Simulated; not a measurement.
System: MoSe₂, space group R3m (No. 160), 3 atoms in the cell.

```cif
data_structure
_symmetry_space_group_name_H-M 'R3m:H'
_symmetry_Int_Tables_number 160
_cell_length_a 3.2920
_cell_length_b 3.2920
_cell_length_c 19.3920
_cell_angle_alpha 90.000
_cell_angle_beta 90.000
_cell_angle_gamma 120.000
_cell_volume 182.00
loop_
_atom_site_label
_atom_site_type_symbol
_atom_site_symmetry_multiplicity
_atom_site_Wyckoff_symbol
_atom_site_fract_x
_atom_site_fract_y
_atom_site_fract_z
_atom_site_occupancy
Mo1 Mo 3 a 0.00000 0.00000 0.33330 1
Se1 Se 3 a 0.66667 0.33333 0.08297 1
Se2 Se 3 a 0.33333 0.66667 0.24997 1
```

Level of theory: DFT, PBE, PAW with the program's default frozen-core files, scalar-relativistic, no spin polarisation, 14×14×14 k mesh, 420 eV cutoff, Fermi-Dirac smearing of 0.08 eV.

What will the band structure and density of states look like? The path is Γ–T–H2–H0–L–Γ–S0–S2–F.

The material is gapped. The gap along this path is 0.87 eV and indirect, from the valence-band top at T to the conduction-band bottom between S0 and S2; the smallest direct gap is 1.44 eV, between S0 and S2. The top valence level at T is a single band, not degenerate (spin aside). The top valence band spans 1.6 eV and the lowest conduction band 1.6 eV. The direct gaps are 1.45 eV at S0, 3.26 eV at Γ and 2.62 eV at L.

The atoms aren't at rest in this cell (largest force 1.1 eV/Å), so the relaxed material can differ. The cell is at 8 GPa in this functional.

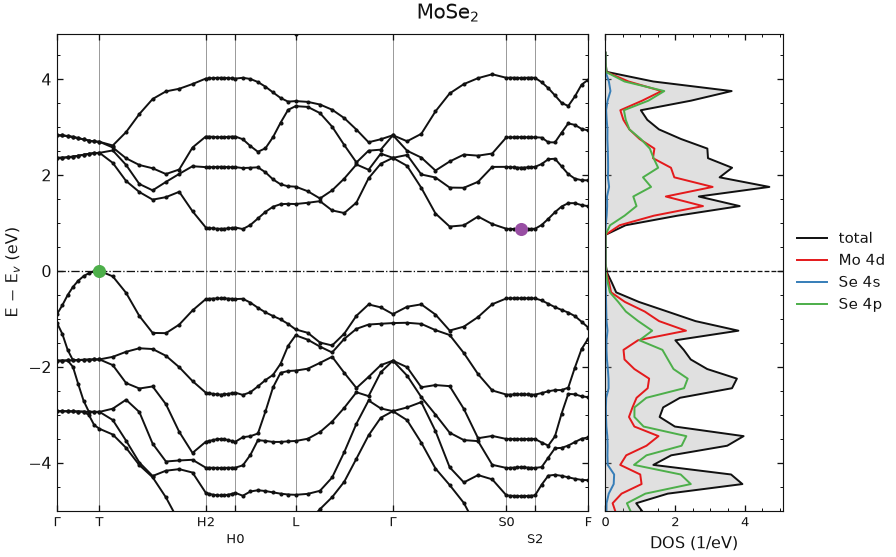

Band structure and density of states. Energies are counted from the top of the valence band. The path runs straight from each named point to the next. The partial curves are projected on Löwdin-orthogonalised atomic shells.

Time and hardware: the run behind this (3 atoms in its input) took 83 s (wall time) on one thread (processor not recorded). The program was a development build.
